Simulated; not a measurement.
Structure: a (001) slab cut from AlN (P6_3mc), ended by Al above and N below, 32 atoms in the cell, the slab at its places in the relaxed adsorbed structure; a = 6.22 Å, b = 6.22 Å, c = 29.74 Å, α = 90.00°, β = 90.00°, γ = 120.00°.

Level of theory: DFT PBE+D3(BJ), scalar-relativistic, plane waves, PAW, no spin polarisation, 3×3×1 k mesh, 420 eV cutoff.

What does the potential across the slab give for the work function?

The work function is 4.11 eV at the right face and 7.70 eV at the left. The vacuum level is 3.59 eV higher at the left than at the right, so the slab carries a dipole along its normal; the ramp in the vacuum, at or near the edge of the plot, is the dipole correction that keeps each side flat. The outermost atoms are 8.1 Å apart, which leaves 21.7 Å of vacuum in a cell 29.7 Å high.

The atoms aren't at rest in this cell (largest force 2.9 eV/Å), so the relaxed material can differ.

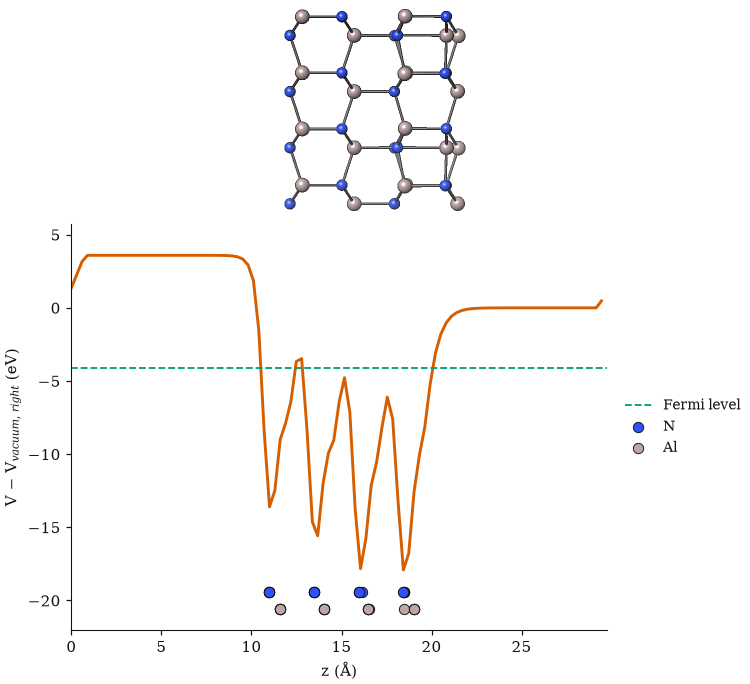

Plane-averaged electrostatic potential energy of an electron across the slab; circles at the bottom mark the heights of the atoms. The structure is drawn too.

Time and hardware: the PBE+D3(BJ) single point behind this (32 atoms in its input) took 21 s on 4 threads of Arm Neoverse V2, with a peak memory of 2 GiB. The command was `dft run input.yaml --threads 4 --pin off --max-ram 10240MiB --backend cpu --events-out ev --progress --plain --runs-dir out`. The host was shared with other jobs. The program was a development build.
